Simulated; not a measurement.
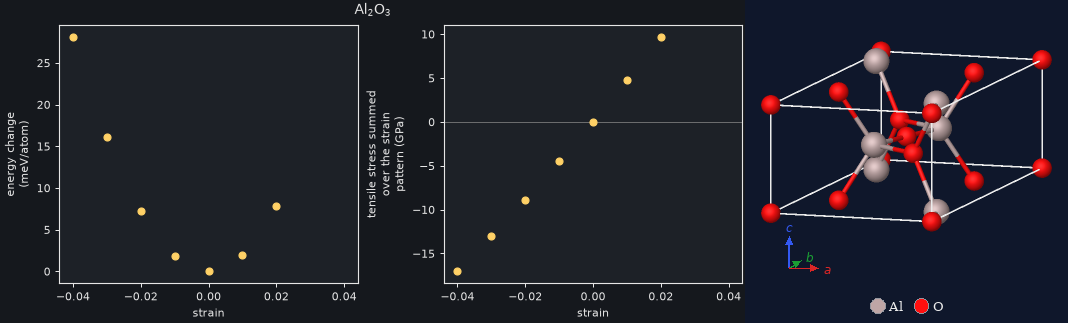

The figure shows the energy change and tensile stress summed over the strain pattern against strain for Al₂O₃, space group Pnnm (No. 58). The cell is drawn beside the plot.

The given structure:
```
CELL_PARAMETERS angstrom
4.59259 0.00000 0.00000
0.00000 9.57312 0.00000
0.00000 0.00000 2.97459
ATOMIC_POSITIONS crystal
Al 0.41388 0.33100 0.50000
Al 0.58612 0.66900 0.50000
Al 0.91388 0.16900 0.00000
Al 0.08612 0.83100 0.00000
O 0.73156 0.22269 0.50000
O 0.00000 0.00000 0.00000
O 0.76844 0.72269 0.00000
O 0.23156 0.27731 0.00000
O 0.26844 0.77731 0.50000
O 0.50000 0.50000 0.50000
```

Method: homogeneous strain of a crystal along one Voigt pattern with engineering shear, fractional coordinates fixed, by plane-wave density functional theory with PAW datasets, free energies less that of the undisturbed cell; scalar-relativistic. Level: LDA, no spin polarisation.

```tsv
setting	value
wave cutoff	420 eV
k mesh	6×4×8
occupations	Gaussian
smearing width	0.05 eV
k shift	(0, 0, 0) (mesh steps)
start	relaxed
strain pattern	(1, -1, 0, 0, 0, 0) (xx yy zz yz xz xy with engineering shear)
```

The points at strain 0.030, 0.035 and 0.040 are left out of the plot. What values does the calculation give there?

```tsv
strain	energy change (meV/atom)	tensile stress summed over the strain pattern (GPa)
0.030	17.96	14.8
0.035	24.66	17.4
0.040	32.49	20.1
```

Time and hardware: 10 of the runs behind this (LDA single point; inputs of 10 atoms) took 2 to 2.1 s of wall time each (median 2 s), on 2 threads of AMD EPYC 9R45 (Zen 5). Launch command: `dft run input.yaml --threads 2 --pin off --max-ram 5120MiB --backend cpu --events-out ev --progress --plain --runs-dir out`. The hosts were shared with other jobs. The program was a development build.
